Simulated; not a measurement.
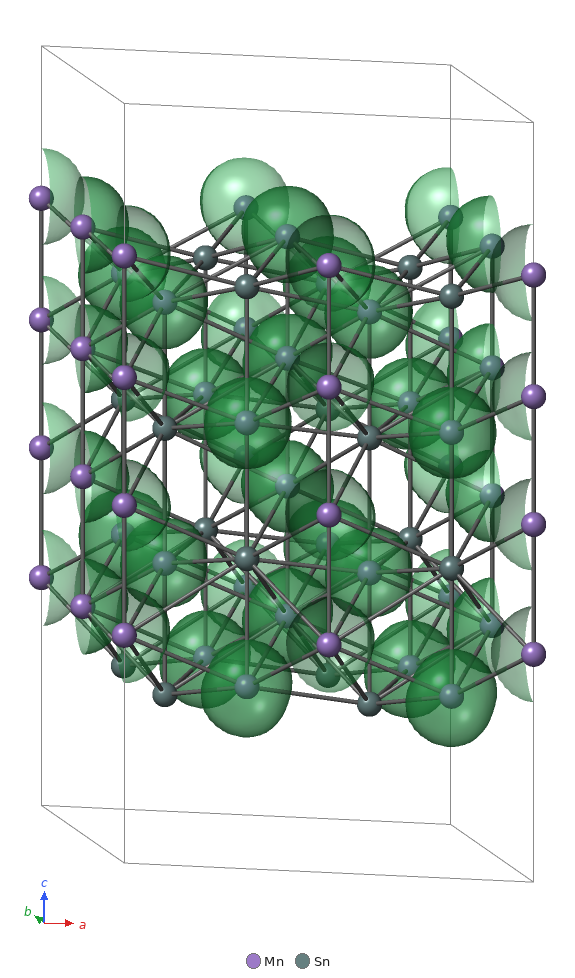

*Mn$_{2}$Sn (slab). Isosurface of the spin density at +0.15 e/Å³ (green), seen slightly off an axis. Sticks mark near contacts.*

The program warned that this state isn't the lowest known; spin-polarised.

The calculation used DFT PBE, scalar-relativistic, plane waves, PAW.

The density is the valence pseudo-density of a PAW calculation; it isn't the true density close to the nuclei.

Where is the spin, and how is it ordered?

Answer. The largest spin moments sit on Mn: +3.5 μB, +3.2 μB (×3) and +2.9 μB (×4) in one cell of 12 atoms, with smaller moments on other sites: Sn (up to −0.11 μB): parallel moments (a ferromagnetic arrangement) in this solution. The cell of the calculation (12 atoms) carries 25.3 μB of net spin moment.

Cost: the PBE relaxation behind this (12 atoms in its input) took 5 min of wall time on 2 threads of Intel Xeon 6975P-C (Granite Rapids), with a peak memory of 1.6 GiB. The host was shared, so the time is rough. The program was a development build.
